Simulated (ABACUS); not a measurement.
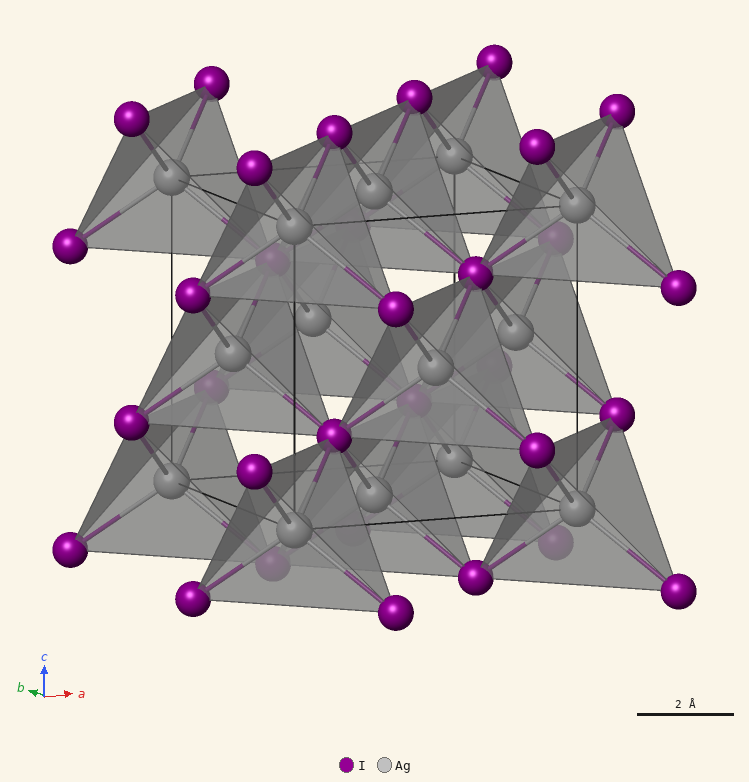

*The input geometry (polyhedral view of the cell 4 times as large as that of the calculation, set on its symmetry axes, seen slightly off an axis; polyhedra are completed across the faces of the cell).*

# Band-structure run of AgI (part 1 of 2)

AgI (F-43m, 2 atoms in the cell), computed with Kohn-Sham DFT of a periodic cell, PBE, unnamed-code NC PBE, no spin polarisation (ABACUS 3.10.1).

The structure derives from an entry of the Crystallography Open Database. It belongs to a series of runs on one base structure; here: bands on the converged density.

**Output**
```
ABACUS v3.10.1

               Atomic-orbital Based Ab-initio Computation at UStc

 ------------------------------------------------------------------------------------

 READING GENERAL INFORMATION
                           global_out_dir = OUT.AgI/
                           global_in_card = INPUT
                               pseudo_dir = ./
                              orbital_dir =
                                    DSIZE = 4
                                    GSIZE = 1

 READING UNITCELL INFORMATION
                                    ntype = 2
                  lattice constant (Bohr) = 1.88973
              lattice constant (Angstrom) = 1

 READING ATOM TYPE 1
                               atom label = I
                      L=0, number of zeta = 1
                      L=1, number of zeta = 1
                      L=2, number of zeta = 1
             number of atom for this type = 1

 READING ATOM TYPE 2
                               atom label = Ag
                      L=0, number of zeta = 1
                      L=1, number of zeta = 1
                      L=2, number of zeta = 1
             number of atom for this type = 1

                        TOTAL ATOM NUMBER = 2
DIRECT COORDINATES
    atom                   x                   y                   z     mag                  vx                  vy                  vz
taud_I1            0.7500000000        0.7500000000        0.7500000000  0.0000        0.0000000000        0.0000000000        0.0000000000
taud_Ag1            0.0000000000        0.0000000000        0.0000000000  0.0000        0.0000000000        0.0000000000        0.0000000000

                          Volume (Bohr^3) = 457.566
                             Volume (A^3) = 67.8042

 Lattice vectors: (Cartesian coordinate: in unit of a_0)
                   +0             +3.2365             +3.2365
              +3.2365                  +0             +3.2365
              +3.2365             +3.2365                  +0
 Reciprocal vectors: (Cartesian coordinate: in unit of 2 pi/a_0)
            -0.154488           +0.154488           +0.154488
            +0.154488           -0.154488           +0.154488
            +0.154488           +0.154488           -0.154488
 The esolver type has been set to : ksdft_pw

                PAO radial cut off (Bohr) = 10

 Read in pseudopotential file is I.upf
                     pseudopotential type = NC
          exchange-correlation functional = PBE
                 nonlocal core correction = 1
                        valence electrons = 7
                                     lmax = 3
                           number of zeta = 2
                     number of projectors = 8
                           L of projector = 0
                           L of projector = 0
                           L of projector = 1
                           L of projector = 1
                           L of projector = 2
                           L of projector = 2
                           L of projector = 3
                           L of projector = 3
                PAO radial cut off (Bohr) = 10

 Read in pseudopotential file is Ag.upf
                     pseudopotential type = NC
          exchange-correlation functional = PBE
                 nonlocal core correction = 1
                        valence electrons = 19
                                     lmax = 3
                           number of zeta = 4
                     number of projectors = 7
                           L of projector = 0
                           L of projector = 0
                           L of projector = 1
                           L of projector = 1
                           L of projector = 2
                           L of projector = 2
                           L of projector = 3
     initial pseudo atomic orbital number = 14

 SETUP THE ELECTRONS NUMBER
             electron number of element I = 7
       total electron number of element I = 7
            electron number of element Ag = 19
      total electron number of element Ag = 19
            AUTOSET number of electrons:  = 26
                           occupied bands = 13
                                   NBANDS = 23
                                   NLOCAL = 18

%%%%%%%%%%%%%%%%%%%%%%%%%%%%%%%%%%%%%%%%%%%%%%%%%%%%%%%%%%%%%%%%%%%%%%%%%%%%%%%%%%%%%%%%%%%%%%%%%%%%%%%%%%
 Warning: the number of valence electrons in pseudopotential > 11 for Ag: [Kr] 4d10 5s1
 Pseudopotentials with additional electrons can yield (more) accurate outcomes, but may be less efficient.
 If you're confident that your chosen pseudopotential is appropriate, you can safely ignore this warning.
%%%%%%%%%%%%%%%%%%%%%%%%%%%%%%%%%%%%%%%%%%%%%%%%%%%%%%%%%%%%%%%%%%%%%%%%%%%%%%%%%%%%%%%%%%%%%%%%%%%%%%%%%%

 SETUP THE PLANE WAVE BASIS
 energy cutoff for charge/potential (unit:Ry) = 284
            fft grid for charge/potential = [ 48, 48, 48 ]
                        fft grid division = [ 1, 1, 1 ]
        big fft grid for charge/potential = [ 48, 48, 48 ]
                                     nbxx = 110592
                                     nrxx = 110592

 SETUP PLANE WAVES FOR CHARGE/POTENTIAL
                    number of plane waves = 37117
                         number of sticks = 1483

 PARALLEL PW FOR CHARGE/POTENTIAL
     PROC   COLUMNS(POT)             PW
        1           1483          37117
 --------------- sum -------------------
        1           1483          37117
                            number of |g| = 362
                                  max |g| = 25.6804
                                  min |g| = 0

----------- Double Check Mixing Parameters Begin ------------
mixing_type: broyden
mixing_beta: 0.7
mixing_gg0: 1
mixing_gg0_min: 0.1
mixing_ndim: 8
----------- Double Check Mixing Parameters End ------------

 SETUP K-POINTS
                                    nspin = 1
                                   nkstot = 102
K-POINTS DIRECT COORDINATES
 KPOINTS    DIRECT_X    DIRECT_Y    DIRECT_Z  WEIGHT
       1  0.00000000  0.00000000  0.00000000  1.0000
       2  0.05000000  0.00000000  0.05000000  1.0000
       3  0.10000000  0.00000000  0.10000000  1.0000
       4  0.15000000  0.00000000  0.15000000  1.0000
       5  0.20000000  0.00000000  0.20000000  1.0000
       6  0.25000000  0.00000000  0.25000000  1.0000
       7  0.30000000  0.00000000  0.30000000  1.0000
       8  0.35000000  0.00000000  0.35000000  1.0000
       9  0.40000000  0.00000000  0.40000000  1.0000
      10  0.45000000  0.00000000  0.45000000  1.0000
      11  0.50000000  0.00000000  0.50000000  1.0000
      12  0.50000000  0.02500000  0.52500000  1.0000
      13  0.50000000  0.05000000  0.55000000  1.0000
      14  0.50000000  0.07500000  0.57500000  1.0000
      15  0.50000000  0.10000000  0.60000000  1.0000
      16  0.50000000  0.12500000  0.62500000  1.0000
      17  0.50000000  0.15000000  0.65000000  1.0000
      18  0.50000000  0.17500000  0.67500000  1.0000
      19  0.50000000  0.20000000  0.70000000  1.0000
      20  0.50000000  0.22500000  0.72500000  1.0000
      21  0.50000000  0.25000000  0.75000000  1.0000
      22  0.48750000  0.26250000  0.75000000  1.0000
      23  0.47500000  0.27500000  0.75000000  1.0000
      24  0.46250000  0.28750000  0.75000000  1.0000
      25  0.45000000  0.30000000  0.75000000  1.0000
      26  0.43750000  0.31250000  0.75000000  1.0000
      27  0.42500000  0.32500000  0.75000000  1.0000
      28  0.41250000  0.33750000  0.75000000  1.0000
      29  0.40000000  0.35000000  0.75000000  1.0000
      30  0.38750000  0.36250000  0.75000000  1.0000
[... 72 further k points ...]

           k-point number in this process = 26
       minimum distributed K point number = 25

[... K-POINTS CARTESIAN COORDINATES: 26 rows ...]

[... K-POINTS DIRECT COORDINATES: 26 rows ...]

 SETUP PLANE WAVES FOR WAVE FUNCTIONS
     energy cutoff for wavefunc (unit:Ry) = 71
              fft grid for wave functions = [ 48, 48, 48 ]
                    number of plane waves = 5673
                         number of sticks = 421

 PARALLEL PW FOR WAVE FUNCTIONS
     PROC   COLUMNS(POT)             PW
        1            421           5673
 --------------- sum -------------------
        1            421           5673

 SETUP NONLOCAL PSEUDOPOTENTIALS IN PLANE WAVE BASIS
 I non-local projectors:
 projector 1 L=0
 projector 2 L=0
 projector 3 L=1
 projector 4 L=1
 projector 5 L=2
 projector 6 L=2
 projector 7 L=3
 projector 8 L=3
 Ag non-local projectors:
 projector 1 L=0
 projector 2 L=0
 projector 3 L=1
 projector 4 L=1
 projector 5 L=2
 projector 6 L=2
 projector 7 L=3
      TOTAL NUMBER OF NONLOCAL PROJECTORS = 57

 Init Non-Local PseudoPotential table :
 Init Non-Local-Pseudopotential done.

                                     npwx = 4656

 Make real space PAO into reciprocal space.
       max mesh points in Pseudopotential = 1001
     dq(describe PAO in reciprocal space) = 0.01
                                    max q = 1015

 number of pseudo atomic orbitals for I is 2
WARNING: norm of atomic wavefunction # 2 of atomic type I is 0.999992, renormalized

 number of pseudo atomic orbitals for Ag is 4
WARNING: norm of atomic wavefunction # 4 of atomic type Ag is 0.999773, renormalized

 -------------------------------------------
 NONSELF-CONSISTENT
 -------------------------------------------
                                 init_chg = file
 try to read charge from file
 Read in the charge density: OUT.AgI//AgI-CHARGE-DENSITY.restart

 PW ALGORITHM --------------- ION=   1  ELEC=   1--------------------------------

 k(1/102) Iter steps (avg)=14 threshold=1e-07
 k(2/102) Iter steps (avg)=14 threshold=1e-07
 k(3/102) Iter steps (avg)=13 threshold=1e-07
 k(4/102) Iter steps (avg)=13 threshold=1e-07
 k(5/102) Iter steps (avg)=14 threshold=1e-07
 k(6/102) Iter steps (avg)=17 threshold=1e-07
 k(7/102) Iter steps (avg)=22 threshold=1e-07
 k(8/102) Iter steps (avg)=31 threshold=1e-07
 k(9/102) Iter steps (avg)=26 threshold=1e-07
 k(10/102) Iter steps (avg)=31 threshold=1e-07

 k(11/102) Iter steps (avg)=22 threshold=1e-07
 k(12/102) Iter steps (avg)=20 threshold=1e-07
 k(13/102) Iter steps (avg)=30 threshold=1e-07
 k(14/102) Iter steps (avg)=39 threshold=1e-07
 k(15/102) Iter steps (avg)=30 threshold=1e-07
 k(16/102) Iter steps (avg)=27 threshold=1e-07
 k(17/102) Iter steps (avg)=23 threshold=1e-07
 k(18/102) Iter steps (avg)=25 threshold=1e-07
 k(19/102) Iter steps (avg)=42 threshold=1e-07
 k(20/102) Iter steps (avg)=72 threshold=1e-07
 k(21/102) Iter steps (avg)=57 threshold=1e-07
 k(22/102) Iter steps (avg)=34 threshold=1e-07
 k(23/102) Iter steps (avg)=31 threshold=1e-07
 k(24/102) Iter steps (avg)=30 threshold=1e-07
 k(25/102) Iter steps (avg)=27 threshold=1e-07
 k(26/102) Iter steps (avg)=30 threshold=1e-07
[... levels at 26 k points of this process ...]
```

Hardware: the ABACUS run behind this (2 atoms in its input, one SCF iteration), on 4 MPI ranks of Intel Xeon Platinum 8488C (Sapphire Rapids). The command was `OMP_NUM_THREADS=1 mpirun -np 4 abacus > log`.
